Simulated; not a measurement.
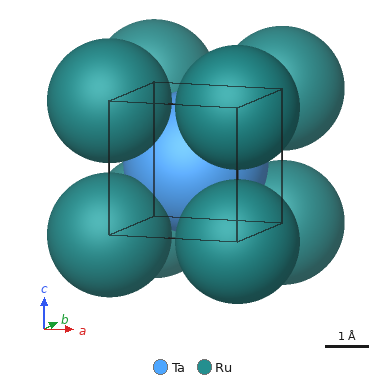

The crystal in a space-filling representation, seen slightly off an axis. The lines enclose the conventional unit cell; boundary atoms appear with their images. Cell: a = 3.17 Å, b = 3.17 Å, c = 3.17 Å, α = 90.00°, β = 90.00°, γ = 90.00°.

Starting structure: a structure as deposited in the Crystallography Open Database. Earlier steps of the study may have refined or changed the cell and positions. A calculation with the program used it as input.

Question: Notes on the structure:

Answer: The stoichiometry is TaRu. The atoms follow space group Pm-3m (No. 221); the Bravais lattice is primitive cubic. Type of structure: caesium chloride (CsCl, B2) type. Cell content 1 Ta, 1 Ru; Z = 1. The Ta atoms are each bonded to eight Ru in a cubic arrangement at about 2.7 Å. The neighbours of Ru are eight Ta in a cubic arrangement at about 2.7 Å. Not all metal-metal contacts are counted.

Electronic-structure method: DFT PBE, scalar-relativistic, plane waves, PAW. Parameters: plane waves up to 420 eV, k-grid 14×14×14, Gaussian smearing of 0.1 eV, no spin polarisation.

Question: Classify it as metallic or gapped, with the value.

Answer: A metal: bands cross the Fermi level.

Question: List the Bader charges.

Answer: Ta +1.09 e; Ru -1.09 e.

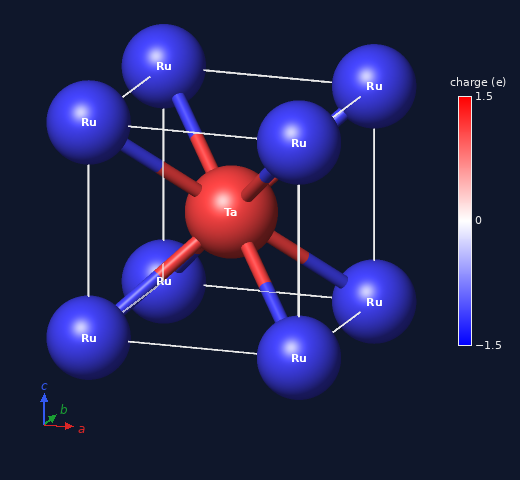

The atoms coloured by those charges. The run's cell of 2 atoms is drawn.

Question: Is the structure relaxed at this level of theory?

Answer: Yes. All forces vanish to within 0.01 eV/Å. The pressure is 0.0 GPa, close to zero.

Cost: a run of the PBE single point behind this (2 atoms in its input) took 29 s of wall time on one thread of Arm Neoverse V1, with a peak memory of 0.37 GiB. The command was `dft run input.yaml --threads 1 --pin off --max-ram 2560MiB --backend cpu --events-out ev --progress --plain --runs-dir out`. The host was shared, so the time is rough. The program was a development build.
